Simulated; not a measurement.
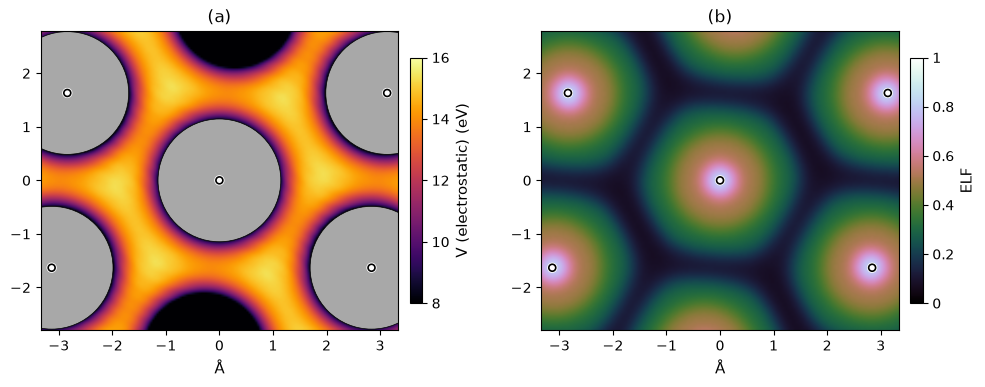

Hg. (a) electrostatic potential energy of an electron; (b) ELF on the (010) plane of the calculation cell. Circles mark the nuclei in the plane (Hg). Grey discs cover the atomic cores in the potential map.

Space group I4/mmm.

The calculation used an electronic-structure code, DFT r2SCAN, scalar-relativistic, plane waves, PAW.

Core electrons are frozen (PAW), and the valence fields are smoothed inside the atomic spheres.

Input

```
crystal:
  lattice:
    - [5.801791937, 0.0, 0.1449189995]
    - [0.0, 5.5642207069, 0.0]
    - [-2.4591191692, 0.0, 4.8274814917]
  atoms:
    - { symbol: Hg, position: [0.0, 0.0, 0.0] }
    - { symbol: Hg, position: [0.0, 0.5, 0.5] }
    - { symbol: Hg, position: [0.3333477808, 0.4998746388, 0.1666901843] }
    - { symbol: Hg, position: [0.6666522192, 0.9998746388, 0.3333098157] }
    - { symbol: Hg, position: [0.6666522192, 0.5001253612, 0.8333098157] }
    - { symbol: Hg, position: [0.3333477808, 0.0001253612, 0.6666901843] }
basis:
  ecutwfc: 500
kpoints:
  mp_grid: { grid: [6, 6, 6] }
hamiltonian:
  xc: r2scan
scf:
  occupations: { method: gaussian, width: 0.1 }
output:
  forces: true
  stress: true
  eigenvalues: true
  write_density: true
  write_potential: true
  elf: true
  volumetric_format: npy
relax:
  adjacent_minimum: "off"
  f_tol: 0.02
  max_steps: 70
  cell: { stress_tol: 0.1 }
```

Command:

```sh
dft run input.yaml --threads 2 --pin off --max-ram 5120MiB --backend cpu --events-out ev --progress --plain --runs-dir out
```

The fields are those of the relaxed geometry.

Question: Read the bonding off the picture.

Answer: The section cuts through Hg sites. Hg–Hg (3.28 Å): the ELF is about 0.10 at the midpoint: no shared electron pair shows on this line. Hg–Hg (3.53 Å): the ELF is about 0.10 at the midpoint (no localised pair shows between them). The features right at Hg lie inside the PAW spheres, where the map follows smoothed inner orbitals and isn't to be read closely. Outside the cores the potential energy rises away from the atoms and is highest about 1.9 Å from the nearest atoms; its zero is arbitrary.

Question: Does the calculation make it a metal, or give it a gap?

Answer: It has no gap at the Fermi level at this level of theory.

Cost: the r2SCAN cell relaxation behind this (6 atoms in its input) took 5.7 min on 2 threads of Arm Neoverse V1, with a peak memory of 1.3 GiB. The host was shared, so the time is rough. The program was a development build.
